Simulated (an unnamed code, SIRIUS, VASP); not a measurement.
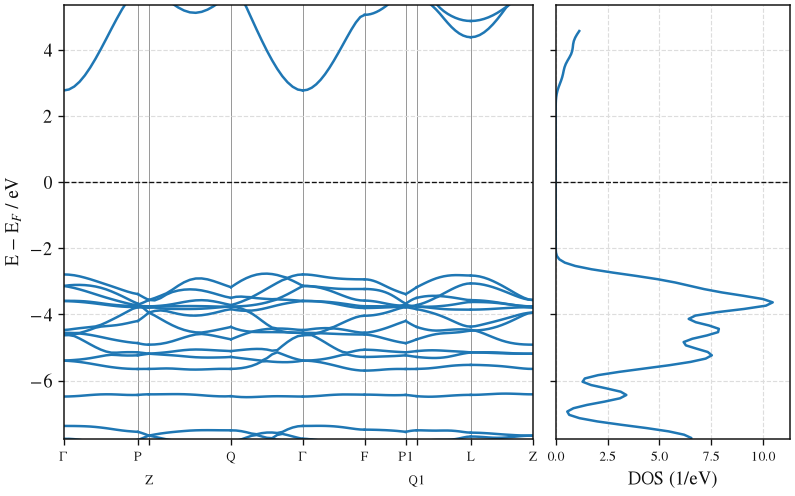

Band structure and density of states. Energies are counted from the Fermi level, put mid-gap where there is a gap. The DOS curve is built from the levels of the k mesh with Gaussians 0.55 eV wide, which also blur the band edges; ripples of that width can come from the mesh.

### Which system does the plot belong to?
A. SiO2, space group R32 (No. 155), 9 atoms in the primitive cell (a = 7.951 Å, c = 7.850 Å (hexagonal axes)); LDA
B. Cl, space group Cmce, 4 atoms in the primitive cell (a = 3.87 Å, b = 3.87 Å, c = 8.21 Å, α = 90.00°, β = 90.00°, γ = 71.16°); PBEsol
C. NaFeO2, space group R-3m (No. 166), 4 atoms in the primitive cell (a = 3.018 Å, c = 16.011 Å (hexagonal axes)); LDA

A. The bands leave a gap. The gap along this path is 5.54 eV, from the valence-band top between Q and Γ to the conduction-band bottom at Γ; the smallest direct gap, at Γ, is only slightly larger at 5.56 eV. At Γ the top valence band lies only 0.02 eV lower. The direct gaps are 5.56 eV at Γ, 7.20 eV at L and 8.00 eV at F. A rhombohedral lattice: the path Γ–P–Z–Q–Γ–F–P1–Q1–L–Z runs through the special points of its Brillouin zone.

Computed with VASP 6.6.1: LDA, VASP PAW LDA potentials, release 64 (Si, O), no spin polarisation, no spin-orbit coupling, 6×6×6 k mesh, 520 eV cutoff.

LDA, GGA and most meta-GGA functionals understate gaps. The usual form of SiO2 is α-quartz. In reduced coordinates of the cell that was run, P is (0.442, −0.558, 0.442), Z is (0.5, −0.5, 0.5), Q is (0.383, 0.383, 0.383), F is (0.5, −0.5, 0), P1 is (0.558, −0.442, −0.442), Q1 is (0.617, −0.383, −0.383) and L is (0.5, 0, 0).

Time and hardware:

- VASP: 178 s of wall time on 2 cores (one MPI rank each) of an Intel Xeon 6975P-C (Granite Rapids), started by `mpirun -np 2 vasp_std > vasp.out`.

The time is that of one run on a host shared with other jobs, which can slow it. VASP's time is the sum of 2 launches, one after the other.
